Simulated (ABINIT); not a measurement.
# Optical-spectrum calculation, with input and output: ZrB2 (part 2 of 2)

ZrB2 (3 atoms in the cell); Kohn-Sham DFT of a periodic cell, PBEsol, PseudoDojo NC SR PBEsol v0.4.1 standard, no spin polarisation (ABINIT 10.8.3); cutoff 925.19 eV, 12×12×8 k-mesh, fermi-dirac of 0.05 eV. The structure derives from an entry of the Crystallography Open Database.

Geometry of the input (Å; fractional positions):
```
3.1700  0.0000  0.0000
-1.5850  2.7453  0.0000
0.0000  0.0000  3.5330
Zr 0.0000  0.0000  0.0000
B  0.6667  0.3333  0.5000
B  0.3333  0.6667  0.5000
```

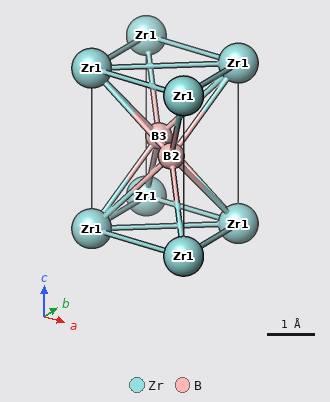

**Figure 1.** The structure as given in the input (ball-and-stick view of the cell of the calculation, seen slightly off an axis; atoms are numbered from 1 in the order of the input). An atom can appear more than once, as a periodic image.

What the program printed, continued
```
--- !ResultsGS
iteration_state: {dtset: 1, }
comment   : Summary of ground state results
lattice_vectors:
- [  5.9904318,   0.0000000,   0.0000000, ]
- [ -2.9952159,   5.1878661,   0.0000000, ]
- [  0.0000000,   0.0000000,   6.6764024, ]
lattice_lengths: [   5.99043,    5.99043,    6.67640, ]
lattice_angles: [ 90.000,  90.000, 120.000, ] # degrees, (23, 13, 12)
lattice_volume:   2.0748628E+02
convergence: {deltae:  6.821E-13, res2:  4.210E-14, residm:  1.157E-03, diffor: null, }
etotal    :  -5.65889703E+01
entropy   :   0.00000000E+00
fermie    :   4.62113651E-01
cartesian_stress_tensor: # hartree/bohr^3
- [  1.21382508E-04,  -1.03084257E-13,   0.00000000E+00, ]
- [ -1.03084257E-13,   1.21382508E-04,   0.00000000E+00, ]
- [  0.00000000E+00,   0.00000000E+00,   1.53193901E-04, ]
pressure_GPa:  -3.8832E+00
xred      :
- [  0.0000E+00,   0.0000E+00,   0.0000E+00, Zr]
- [  6.6667E-01,   3.3333E-01,   5.0000E-01,  B]
- [  3.3333E-01,   6.6667E-01,   5.0000E-01,  B]
cartesian_forces: # hartree/bohr
- [ -3.74575838E-30,  -2.16261461E-30,  -0.00000000E+00, ]
- [  1.87287919E-30,  -5.40653653E-30,  -0.00000000E+00, ]
- [  1.87287919E-30,   7.56915114E-30,  -0.00000000E+00, ]
force_length_stats: {min:   4.32522922E-30, max:   7.79741787E-30, mean:   5.94812918E-30, }
...

 Integrated electronic density in atomic spheres:
 ------------------------------------------------
 Atom  Sphere_radius  Integrated_density
    1        2.00000          8.43814839
    2        2.00000          2.63463755
    3        2.00000          2.63463755
================================================================================

 ----iterations are completed or convergence reached----

 Mean square residual over all n,k,spin=   52.791E-07; max=  11.566E-04
 reduced coordinates (array xred) for    3 atoms
       0.000000000000      0.000000000000      0.000000000000
       0.666666666667      0.333333333333      0.500000000000
       0.333333333333      0.666666666667      0.500000000000
 rms dE/dt=  2.2439E-29; max dE/dt=  3.3658E-29; dE/dt below (all hartree)
    1       0.000000000000      0.000000000000      0.000000000000
    2      -0.000000000000      0.000000000000      0.000000000000
    3      -0.000000000000     -0.000000000000      0.000000000000

 cartesian coordinates (angstrom) at end:
    1      0.00000000000000     0.00000000000000     0.00000000000000
    2      1.58499999894314     0.91510017604762     1.76649999880083
    3      0.00000000001764     1.83020035209524     1.76649999880083

 cartesian forces (hartree/bohr) at end:
    1     -0.00000000000000    -0.00000000000000    -0.00000000000000
    2      0.00000000000000    -0.00000000000000    -0.00000000000000
    3      0.00000000000000     0.00000000000000    -0.00000000000000
 frms,max,avg= 3.5315349E-30 7.5691511E-30   0.000E+00  0.000E+00  0.000E+00 h/b

 cartesian forces (eV/Angstrom) at end:
    1     -0.00000000000000    -0.00000000000000    -0.00000000000000
    2      0.00000000000000    -0.00000000000000    -0.00000000000000
    3      0.00000000000000     0.00000000000000    -0.00000000000000
 frms,max,avg= 1.8159882E-28 3.8922140E-28   0.000E+00  0.000E+00  0.000E+00 e/A
 length scales=  1.000000000000  1.000000000000  1.000000000000 bohr
              =  0.529177210544  0.529177210544  0.529177210544 angstroms
 Fermi (or HOMO) energy (hartree) =   0.46211   Average Vxc (hartree)=  -0.46879
 Eigenvalues (hartree) for nkpt=  76  k points:
 kpt#   1, nband= 13, wtk=  0.00174, kpt=  0.0000  0.0000  0.0625 (reduced coord)
  -1.32528   -0.52569   -0.50428   -0.50428   -0.00717    0.34213    0.36280    0.36280
   0.39112    0.56968    0.56968    0.60745    0.60747
      occupation numbers for kpt#   1
   2.00000    2.00000    2.00000    2.00000    2.00000    2.00000    2.00000    2.00000
   2.00000    0.00000    0.00000    0.00000    0.00000
 prteigrs : prtvol=0 or 1, do not print more k-points.

--- !EnergyTerms
iteration_state     : {dtset: 1, }
comment             : Components of total free energy in Hartree
kinetic             :  1.85460878670037E+01
hartree             :  6.19427734247548E+00
xc                  : -1.24947791977069E+01
Ewald energy        : -4.82953939843553E+01
psp_core            :  2.19402803368437E+00
local_psp           : -2.80890299699201E+01
non_local_psp       :  5.35598096299587E+00
internal            : -5.65888289458228E+01
'-kT*entropy'       : -1.41401710204741E-04
total_energy        : -5.65889703475330E+01
total_energy_eV     : -1.53986432938909E+03
band_energy         : -3.10747238575203E+00
...

 Cartesian components of stress tensor (hartree/bohr^3)
  sigma(1 1)=  1.21382508E-04  sigma(3 2)=  0.00000000E+00
  sigma(2 2)=  1.21382508E-04  sigma(3 1)=  0.00000000E+00
  sigma(3 3)=  1.53193901E-04  sigma(2 1)= -1.03084257E-13

-Cartesian components of stress tensor (GPa)         [Pressure= -3.8832E+00 GPa]
- sigma(1 1)=  3.57119667E+00  sigma(3 2)=  0.00000000E+00
- sigma(2 2)=  3.57119667E+00  sigma(3 1)=  0.00000000E+00
- sigma(3 3)=  4.50712019E+00  sigma(2 1)= -3.03284355E-09

================================================================================
== DATASET  2 ==================================================================

--- !DatasetInfo
iteration_state: {dtset: 2, }
dimensions: {natom: 3, nkpt: 76, mband: 21, nsppol: 1, nspinor: 1, nspden: 1, mpw: 1983, }
cutoff_energies: {ecut:  34.0, pawecutdg:  -1.0, }
electrons: {nelect:   1.80000000E+01, charge:   0.00000000E+00, occopt:   3.00000000E+00, tsmear:   1.83747000E-03, }
meta: {optdriver: 0, ionmov: 0, optcell: 0, iscf: -3, paral_kgb: 0, }
...

 mkfilename : getden/=0, take file _DEN from output of DATASET   1.

 Real(R)+Recip(G) space primitive vectors, cartesian coordinates (Bohr,Bohr^-1):
 R(1)=  5.9904318  0.0000000  0.0000000  G(1)=  0.1669329  0.0963787  0.0000000
 R(2)= -2.9952159  5.1878661  0.0000000  G(2)=  0.0000000  0.1927575  0.0000000
 R(3)=  0.0000000  0.0000000  6.6764024  G(3)=  0.0000000  0.0000000  0.1497813
 Unit cell volume ucvol=  2.0748628E+02 bohr^3
 Angles (23,13,12)=  9.00000000E+01  9.00000000E+01  1.20000000E+02 degrees

 getcut: wavevector=  0.0000  0.0000  0.0000  ngfft=  32  32  36
         ecut(hartree)=     34.000   => boxcut(ratio)=   2.03511
--------------------------------------------------------------------------------

================================================================================

--- !BeginCycle
iteration_state: {dtset: 2, }
solver: {iscf: -3, nstep: 120, nline: 4, wfoptalg: 0, }
tolerances: {tolwfr: 1.00E-12, }
...

     iter   Etot(hartree)      deltaE(h)  residm     vres2
 Non-SCF case, kpt    1 (  0.00000  0.00000  0.06250), residuals and eigenvalues=
  2.34E-13  6.37E-13  2.85E-13  8.05E-13  7.75E-13  3.53E-13  9.22E-13  7.13E-13
  3.23E-13  4.27E-13  3.49E-13  3.20E-13  8.86E-13  8.03E-13  2.74E-13  7.52E-13
  5.38E-13  2.98E-12  1.99E-09  2.66E-08  1.28E-05
 -1.3253E+00 -5.2569E-01 -5.0428E-01 -5.0428E-01 -7.1748E-03  3.4213E-01
  3.6280E-01  3.6280E-01  3.9112E-01  5.6968E-01  5.6968E-01  6.0745E-01
  6.0745E-01  6.3960E-01  6.6376E-01  6.6376E-01  7.4527E-01  8.0290E-01
  1.0383E+00  1.0383E+00  1.1333E+00
 prteigrs : prtvol=0 or 1, do not print more k-points.

--- !ResultsGS
iteration_state: {dtset: 2, }
comment   : Summary of ground state results
lattice_vectors:
- [  5.9904318,   0.0000000,   0.0000000, ]
- [ -2.9952159,   5.1878661,   0.0000000, ]
- [  0.0000000,   0.0000000,   6.6764024, ]
lattice_lengths: [   5.99043,    5.99043,    6.67640, ]
lattice_angles: [ 90.000,  90.000, 120.000, ] # degrees, (23, 13, 12)
lattice_volume:   2.0748628E+02
convergence: {deltae:  0.000E+00, res2:  0.000E+00, residm:  9.977E-13, diffor:  0.000E+00, }
etotal    :  -5.65889703E+01
entropy   :   0.00000000E+00
fermie    :   4.62113651E-01
cartesian_stress_tensor: null
pressure_GPa: null
xred      :
- [  0.0000E+00,   0.0000E+00,   0.0000E+00, Zr]
- [  6.6667E-01,   3.3333E-01,   5.0000E-01,  B]
- [  3.3333E-01,   6.6667E-01,   5.0000E-01,  B]
cartesian_forces: null
force_length_stats: {min: null, max: null, mean: null, }
...

 Integrated electronic density in atomic spheres:
 ------------------------------------------------
 Atom  Sphere_radius  Integrated_density
    1        2.00000          8.43814836
    2        2.00000          2.63463755
    3        2.00000          2.63463755
================================================================================

 ----iterations are completed or convergence reached----

 Mean square residual over all n,k,spin=   50.181E-14; max=  99.765E-14
 reduced coordinates (array xred) for    3 atoms
       0.000000000000      0.000000000000      0.000000000000
       0.666666666667      0.333333333333      0.500000000000
       0.333333333333      0.666666666667      0.500000000000

 cartesian coordinates (angstrom) at end:
    1      0.00000000000000     0.00000000000000     0.00000000000000
    2      1.58499999894314     0.91510017604762     1.76649999880083
    3      0.00000000001764     1.83020035209524     1.76649999880083
 length scales=  1.000000000000  1.000000000000  1.000000000000 bohr
              =  0.529177210544  0.529177210544  0.529177210544 angstroms
 Eigenvalues (hartree) for nkpt=  76  k points:
 kpt#   1, nband= 21, wtk=  0.00174, kpt=  0.0000  0.0000  0.0625 (reduced coord)
  -1.32528   -0.52569   -0.50428   -0.50428   -0.00717    0.34213    0.36280    0.36280
   0.39112    0.56968    0.56968    0.60745    0.60745    0.63960    0.66376    0.66376
   0.74527    0.80290    1.03829    1.03829    1.13332
      occupation numbers for kpt#   1
   2.00000    2.00000    2.00000    2.00000    2.00000    2.00000    2.00000    2.00000
   2.00000    0.00000    0.00000    0.00000    0.00000    0.00000    0.00000    0.00000
   0.00000    0.00000    0.00000    0.00000    0.00000
 prteigrs : prtvol=0 or 1, do not print more k-points.

--- !EnergyTerms
iteration_state     : {dtset: 2, }
comment             : Components of total free energy in Hartree
kinetic             :  1.85460877835186E+01
hartree             :  6.19427734247548E+00
xc                  : -1.24947791977069E+01
Ewald energy        : -4.82953939843553E+01
psp_core            :  2.19402803368437E+00
local_psp           : -2.80890299699201E+01
non_local_psp       :  5.35598103786355E+00
internal            : -5.65888289544403E+01
'-kT*entropy'       : -1.41401710993245E-04
total_energy        : -5.65889703561513E+01
...

--- !EnergyTermsDC
iteration_state     : {dtset: 2, }
comment             : '"Double-counting" decomposition of free energy'
band_energy         : -3.10747237926735E+00
Ewald energy        : -4.82953939843553E+01
psp_core            :  2.19402803368437E+00
xc_dc               : -7.37999061588601E+00
internal            : -5.65888289458243E+01
'-kT*entropy'       : -1.41401710993245E-04
total_energy_dc     : -5.65889703475353E+01
...

================================================================================
== DATASET  3 ==================================================================

--- !DatasetInfo
iteration_state: {dtset: 3, }
dimensions: {natom: 3, nkpt: 76, mband: 17, nsppol: 1, nspinor: 1, nspden: 1, mpw: 1983, }
cutoff_energies: {ecut:  34.0, pawecutdg:  -1.0, }
electrons: {nelect:   1.80000000E+01, charge:   0.00000000E+00, occopt:   3.00000000E+00, tsmear:   1.83747000E-03, }
meta: {optdriver: 8, wfk_task: 7, }
...

 mkfilename : getwfk/=0, take file _WFK from output of DATASET   2.

--------------------------------------------------------------------------------

 Computation of velocity matrix elements (DDK)

 Parameters extracted from the Abinit header:
    ecut:     34.0
    nkpt:    1152
    mband:   21
    nsppol:  1
    nspinor: 1
    useylm:  0
    inclvkb: 2
    bmin: 1, bmax: 21
    Computing diagonal and off-diagonal matrix elements
    Between band index bmin: 1, bmax: 21

== END DATASET(S) ==============================================================
================================================================================

 -outvars: echo values of variables after computation  --------
            acell      1.0000000000E+00  1.0000000000E+00  1.0000000000E+00 Bohr
           etotal1    -5.6588970348E+01
           etotal2    -5.6588970348E+01
           etotal3     0.0000000000E+00
            fcart1    -3.7457583836E-30 -2.1626146111E-30 -0.0000000000E+00
                       1.8728791918E-30 -5.4065365278E-30 -0.0000000000E+00
                       1.8728791918E-30  7.5691511389E-30 -0.0000000000E+00
            fcart3     0.0000000000E+00  0.0000000000E+00  0.0000000000E+00
                       0.0000000000E+00  0.0000000000E+00  0.0000000000E+00
                       0.0000000000E+00  0.0000000000E+00  0.0000000000E+00
            rprim      5.9904318151E+00  0.0000000000E+00  0.0000000000E+00
                      -2.9952159075E+00  5.1878661315E+00  0.0000000000E+00
                       0.0000000000E+00  0.0000000000E+00  6.6764023983E+00
           strten1     1.2138250769E-04  1.2138250776E-04  1.5319390136E-04
                       0.0000000000E+00  0.0000000000E+00 -1.0308425711E-13
           strten3     0.0000000000E+00  0.0000000000E+00  0.0000000000E+00
                       0.0000000000E+00  0.0000000000E+00  0.0000000000E+00
           xangst      0.0000000000E+00  0.0000000000E+00  0.0000000000E+00
                       1.5849999989E+00  9.1510017605E-01  1.7664999988E+00
                       1.7639202457E-11  1.8302003521E+00  1.7664999988E+00
             xred      0.0000000000E+00  0.0000000000E+00  0.0000000000E+00
                       6.6666666667E-01  3.3333333333E-01  5.0000000000E-01
                       3.3333333333E-01  6.6666666667E-01  5.0000000000E-01
 Calculation completed.
```

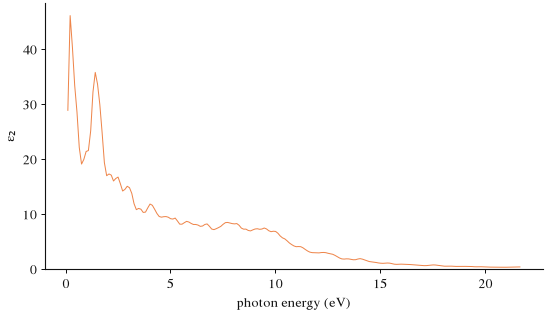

**Figure 2.** Imaginary part of the dielectric function (first component that the program prints). The highest peak, 46.1, lies at 0.22 eV.
